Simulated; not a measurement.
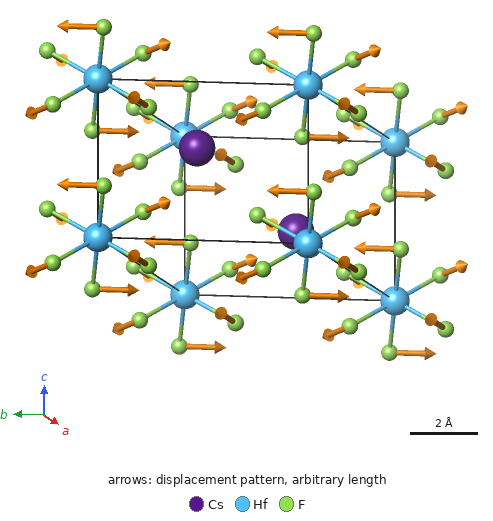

One vibrational mode of a crystal of Cs₂HfF₆ at the zone centre. Displacements are drawn as orange arrows; their common scale and sign are arbitrary. A ball-and-stick model of the cell of the calculation, seen from a free direction. Only the shorter bonds are drawn.

Level of theory: DFT PBEsol, scalar-relativistic, plane waves, PAW.

Input file:
```yaml
crystal:
  lattice:
    - [6.3444093818, 0.0, 0.0]
    - [-3.1722046909, 5.4944196966, 0.0]
    - [0.0, 0.0, 4.9882530767]
  atoms:
    - { symbol: Cs, position: [0.3333333333, 0.6666666667, 0.6968084003] }
    - { symbol: Cs, position: [0.6666666667, 0.3333333333, 0.3031915997] }
    - { symbol: Hf, position: [0.0, 0.0, 0.0] }
    - { symbol: F, position: [0.1521623466, 0.8478376534, 0.2219372995] }
    - { symbol: F, position: [0.1521623466, 0.3043246932, 0.2219372995] }
    - { symbol: F, position: [0.6956753068, 0.8478376534, 0.2219372995] }
    - { symbol: F, position: [0.8478376534, 0.1521623466, 0.7780627005] }
    - { symbol: F, position: [0.3043246932, 0.1521623466, 0.7780627005] }
    - { symbol: F, position: [0.8478376534, 0.6956753068, 0.7780627005] }
basis:
  ecutwfc: 420
kpoints:
  mp_grid: { grid: [6, 6, 6] }
hamiltonian:
  xc: pbesol
scf:
  occupations: { method: gaussian, width: 0.05 }
output:
  eigenvalues: true
phonons:
  method: fd
  supercell: [1, 1, 1]
  amplitude: 0.02
  eigenvectors: true
  dielectric: false
```

Launched with:
```bash
dft run input.yaml --threads 2 --pin off --max-ram 5120MiB --backend cpu --events-out ev --progress --plain --runs-dir out
```

Frequencies are those without the non-analytic (LO–TO) term.

**Describe the mode and give its frequency.**

This is the A₂g mode at 59 cm⁻¹, optical level 3 of 16, counted from below, silent by symmetry (neither infrared- nor Raman-active). The Cs and Hf atoms stay at rest; atoms of one kind move against one another, with no net shift of their sublattice.

Run time: the PBEsol phonon run behind this took 4.1 min (wall time) on 2 threads of Arm Neoverse V1, with a peak memory of 1 GiB. The host was shared, so the time is rough. The program was a development build.
